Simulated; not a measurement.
**Two runs on MoTe₂**

System: MoTe₂ (P2₁/m, 6 atoms in the cell).
Method of the first run: DFT PBE+D3(BJ), scalar-relativistic, plane waves, PAW, no spin polarisation.

The structure derives from an entry of the Crystallography Open Database. Text and figures count atoms from 1; the logs count them from 0 in places.

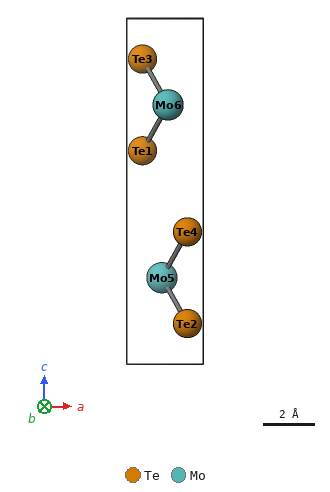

Figure 1. The input geometry (ball-and-stick view of the cell of the calculation, along the b axis; atoms are numbered from 1 in the order of the input). An atom can appear more than once, as a periodic image. Near neighbours in the periodic cell (some may lie outside the picture): Te has 3 Mo at 2.71 to 2.72 Å; Mo has 6 Te at 2.71 to 2.72 Å.

**Input, the first run**
```yaml
crystal:
  lattice:
    - [3.4964011499, 0.0, 0.0]
    - [-1.748200575, 3.0279722176, 0.0]
    - [0.0, 0.0, 13.7008448523]
  atoms:
    - { symbol: Te, position: [0.2057329781, 0.5732567236, 0.6173401525] }
    - { symbol: Te, position: [0.7942670219, 0.4267432764, 0.1173401525] }
    - { symbol: Te, position: [0.2057329781, 0.5732567236, 0.8826598475] }
    - { symbol: Te, position: [0.7942670219, 0.4267432764, 0.3826598475] }
    - { symbol: Mo, position: [0.4595129954, 0.7590365901, 0.25] }
    - { symbol: Mo, position: [0.5404870046, 0.2409634099, 0.75] }
basis:
  ecutwfc: 420
kpoints:
  mp_grid: { grid: [12, 12, 2] }
hamiltonian:
  xc: pbe
  dispersion: d3bj
scf:
  occupations: { method: gaussian, width: 0.05 }
output:
  forces: true
  stress: true
  eigenvalues: true
```

Command:
```bash
dft run input.yaml --threads 2 --pin off --max-ram 5120MiB --backend cpu --events-out ev --progress --plain --runs-dir out
```

Hardware: 2 threads of Intel Xeon @ 2.50GHz (Skylake/Cascade Lake), 192 GiB of memory available, shared host.

**Output, shortened to warnings, some set-up lines, iterations and results (the first run)**
```
Basis set: ecut = 420 eV, 2835 PW (Γ), exchange–correlation on 48×48×192 points (8 copies of the dense FFT grid, shifted against one another)
Symmetry: 4 space group operations
k-points: 148 of 288
Initial density: superposition of atomic densities (neutral atoms: chi_scale 0, normalization atom), corrected by the library's trained network
[...]
SCF iter   1: F=—  HF=-37836.408480 eV  |F-HF|=—  |Δ(HF+E_count)|=         —  Δρ=4.45e-3  dr2=1.27e-2  ethr=1.77e-3  ⟨swp⟩=7.7  Hψ=32695  notcnv=0  defer=13
SCF iter   2: F=—  HF=-37836.415441 eV  |F-HF|=—  |Δ(HF+E_count)|=   6.96e-3  Δρ=2.61e-3  dr2=4.97e-3  ethr=1.38e-5  ⟨swp⟩=2.0  Hψ=12504  notcnv=0  defer=54
SCF iter   3: F=—  HF=-37836.417965 eV  |F-HF|=—  |Δ(HF+E_count)|=   2.52e-3  Δρ=1.37e-3  dr2=1.59e-3  ethr=5.40e-6  ⟨swp⟩=2.0  Hψ=9001  notcnv=0  defer=14
SCF iter   4: F=—  HF=-37836.418882 eV  |F-HF|=—  |Δ(HF+E_count)|=   9.17e-4  Δρ=1.29e-4  dr2=1.94e-5  ethr=1.72e-6  ⟨swp⟩=2.0  Hψ=10565  notcnv=0  defer=14
SCF iter   5: F=—  HF=-37836.418918 eV  |F-HF|=—  |Δ(HF+E_count)|=   3.64e-5  Δρ=4.32e-5  dr2=3.40e-6  ethr=2.11e-8  ⟨swp⟩=3.0  Hψ=14910  notcnv=0  defer=14
SCF iter   6: F=—  HF=-37836.418920 eV  |F-HF|=—  |Δ(HF+E_count)|=   2.25e-6  Δρ=1.07e-5  dr2=4.76e-7  ethr=3.69e-9  ⟨swp⟩=2.0  Hψ=10554  notcnv=0  defer=14
SCF iter   7: F=-37836.418920 eV  HF=-37836.418920 eV  |F-HF|=3.22e-8  |Δ(HF+E_count)|=   4.35e-8  Δρ=3.75e-6  dr2=5.55e-8  ethr=1.09e-10  ⟨swp⟩=9.4  Hψ=32089  notcnv=0
SCF 1 converged in 7 iterations: F = -37836.418920 eV  dr2 = 5.55e-8
SCF converged after 7 iterations
Free energy (F): -37836.418920 eV
Harris-Foulkes:  -37836.418920 eV  (|F-HF|=3.22e-8)
Internal energy: -37836.418920 eV  (E = F + TS)
E sigma→0 (E₀):  -37836.418920 eV
Fermi energy:    13.480067 eV
--- Per-component energies (eV) ---
  E_band       = -1091.519439
  E_kinetic    = 1611.673621
  E_local      = -6953.226998  (includes V_loc(G=0)·N_el)
  E_nonlocal   = -952.524420
  E_hartree    = 3945.659100
  E_xc         = -867.060210
  E_vxc        = -878.681021  (∫ρ·V_xc dr)
  E_paw        = -25053.788362  (= ΣΔE_a)
  E_vpaw       = -1810.071038  (= ΣTr[D̂ρ^β])
  E_aug_tail   = -0.000606  (compensation charges beyond the density's cutoff)
  E_ewald      = -9563.825549
  E_disp       = -3.325497  (pairwise vdW)
  E_smearing   = -0.000000  (= −TS)
  E_closure    = 0.000000  (closes the sum)
  Σ components = -37836.418920   (vs F -37836.418920, Δ=0.00e0)
--- Forces (eV/Å), atoms counted from 1 ---
  atom   1  Te     0.19311913     0.09896859     0.22991486
  atom   2  Te    -0.19311913    -0.09896859     0.22991486
  atom   3  Te     0.19311913     0.09896859    -0.22991486
  atom   4  Te    -0.19311913    -0.09896859    -0.22991486
  atom   5  Mo    -0.10696517    -0.05870039     0.00000000
  atom   6  Mo     0.10696517     0.05870039     0.00000000
  max |Σ_I F_I| component: 2.78e-17 eV/Å
--- Stress (GPa, compression-positive) ---
        0.530285       0.010510       0.000000
        0.010510       0.027061       0.000000
        0.000000       0.000000       1.964801
  P = ⅓ Tr σ = 0.8407 GPa (8.407 kbar)
```

For the second run the input was changed thus:
```diff
+  hubbard: { sites: [{ species: Mo, l: d, u_eff: 3.0 }], double_counting: fll }
```

How does the second run compare with the first run?

The total energies belong to different models, so their difference says nothing on which is more stable or more accurate. The gap on the mesh goes from 0.49 to 0.42 eV. The pressure goes from 0.84 to 0.45 GPa. The largest force goes from 0.316 to 0.355 eV/Å. The SCF takes 9 iterations against 7. On the same kind of shared host the second run took about 1.6 times as long. The two runs start from different initial densities, which also moves the count.

**Output, shortened to warnings, some set-up lines, iterations and results (the second run)**
```
Basis set: ecut = 420 eV, 2835 PW (Γ), exchange–correlation on 48×48×192 points (8 copies of the dense FFT grid, shifted against one another)
Symmetry: 4 space group operations
k-points: 148 of 288
Initial density: superposition of atomic densities (chi_scale 0.1, normalization cell, long waves of neutral atoms under a Hubbard term (reshape's long-wave potential 0.01 eV rms, cloud 2.92 Å wide))
[...]
SCF iter   1: F=—  HF=-37830.361050 eV  |F-HF|=—  |Δ(HF+E_count)|=         —  Δρ=5.45e-2  dr2=6.07e0  ethr=3.10e-3  ⟨swp⟩=7.6  Hψ=32419  notcnv=0  defer=2
SCF iter   2: F=—  HF=-37829.294584 eV  |F-HF|=—  |Δ(HF+E_count)|=    1.07e0  Δρ=2.10e-2  dr2=2.51e0  ethr=3.10e-3  ⟨swp⟩=2.9  Hψ=15174  notcnv=0  defer=395
SCF iter   3: F=—  HF=-37829.096133 eV  |F-HF|=—  |Δ(HF+E_count)|=   1.98e-1  Δρ=1.33e-2  dr2=4.87e-1  ethr=2.72e-3  ⟨swp⟩=2.0  Hψ=9343  notcnv=0  defer=396
SCF iter   4: F=—  HF=-37829.006553 eV  |F-HF|=—  |Δ(HF+E_count)|=   8.96e-2  Δρ=2.01e-3  dr2=8.88e-3  ethr=5.29e-4  ⟨swp⟩=2.8  Hψ=12121  notcnv=0  defer=395
SCF iter   5: F=—  HF=-37829.008209 eV  |F-HF|=—  |Δ(HF+E_count)|=   1.66e-3  Δρ=7.17e-4  dr2=1.23e-3  ethr=9.65e-6  ⟨swp⟩=2.1  Hψ=10423  notcnv=0  defer=380
SCF iter   6: F=—  HF=-37829.008519 eV  |F-HF|=—  |Δ(HF+E_count)|=   3.10e-4  Δρ=2.18e-4  dr2=2.29e-4  ethr=1.34e-6  ⟨swp⟩=2.0  Hψ=10572  notcnv=0  defer=380
SCF iter   7: F=—  HF=-37829.008557 eV  |F-HF|=—  |Δ(HF+E_count)|=   3.79e-5  Δρ=6.97e-5  dr2=2.38e-5  ethr=2.49e-7  ⟨swp⟩=2.0  Hψ=10000  notcnv=0  defer=380
SCF iter   8: F=—  HF=-37829.008563 eV  |F-HF|=—  |Δ(HF+E_count)|=   6.84e-6  Δρ=1.59e-5  dr2=4.45e-7  ethr=2.59e-8  ⟨swp⟩=2.0  Hψ=9941  notcnv=0  defer=380
SCF iter   9: F=-37829.008564 eV  HF=-37829.008564 eV  |F-HF|=1.21e-8  |Δ(HF+E_count)|=   5.50e-7  Δρ=4.45e-6  dr2=4.48e-8  ethr=1.09e-10  ⟨swp⟩=12.6  Hψ=36289  notcnv=0
SCF 1 converged in 9 iterations: F = -37829.008564 eV  dr2 = 4.48e-8
SCF converged after 9 iterations
Free energy (F): -37829.008564 eV
Harris-Foulkes:  -37829.008564 eV  (|F-HF|=1.21e-8)
Internal energy: -37829.008564 eV  (E = F + TS)
E sigma→0 (E₀):  -37829.008564 eV
Fermi energy:    13.434925 eV
--- Per-component energies (eV) ---
  E_band       = -1092.062832
  E_kinetic    = 1612.131374
  E_local      = -6955.169969  (includes V_loc(G=0)·N_el)
  E_nonlocal   = -952.203834
  E_hartree    = 3947.009695
  E_xc         = -867.039358
  E_vxc        = -878.663191  (∫ρ·V_xc dr)
  E_hubbard    = 7.402690  (on-site DFT+U / exact-exchange correction)
  E_vhub       = -1.818291  (the Hubbard potential's part of the band-sum identity)
  E_paw        = -25053.987511  (= ΣΔE_a)
  E_vpaw       = -1810.358689  (= ΣTr[D̂ρ^β])
  E_aug_tail   = -0.000606  (compensation charges beyond the density's cutoff)
  E_ewald      = -9563.825549
  E_disp       = -3.325497  (pairwise vdW)
  E_smearing   = -0.000000  (= −TS)
  E_closure    = 0.000000  (closes the sum)
  Σ components = -37829.008564   (vs F -37829.008564, Δ=0.00e0)
--- Forces (eV/Å), atoms counted from 1 ---
  atom   1  Te     0.19306912     0.09491343     0.28286488
  atom   2  Te    -0.19306912    -0.09491343     0.28286488
  atom   3  Te     0.19306912     0.09491343    -0.28286488
  atom   4  Te    -0.19306912    -0.09491343    -0.28286488
  atom   5  Mo    -0.10934092    -0.06683779     0.00000000
  atom   6  Mo     0.10934092     0.06683779     0.00000000
  max |Σ_I F_I| component: 2.78e-17 eV/Å
--- Stress (GPa, compression-positive) ---
        0.168367      -0.005069       0.000000
       -0.005069      -0.278315       0.000000
        0.000000       0.000000       1.457256
  P = ⅓ Tr σ = 0.4491 GPa (4.491 kbar)
Occupation matrices written to [file]
```

**The two runs side by side**

| quantity | the first run | the second run |
| --- | --- | --- |
| outcome | converged | converged |
| free energy per atom (eV) | −6306.0698 | −6304.8348 |
| gap on the mesh (eV) | 0.49 | 0.42 |
| pressure (GPa) | 0.84 | 0.45 |
| largest force (eV/Å) | 0.316 | 0.355 |
| SCF iterations | 7 | 9 |
| irreducible k-points | 148 | 148 |
| plane waves at Γ | 2835 | 2835 |
| wall time (shared host) | 33 s | 53 s |
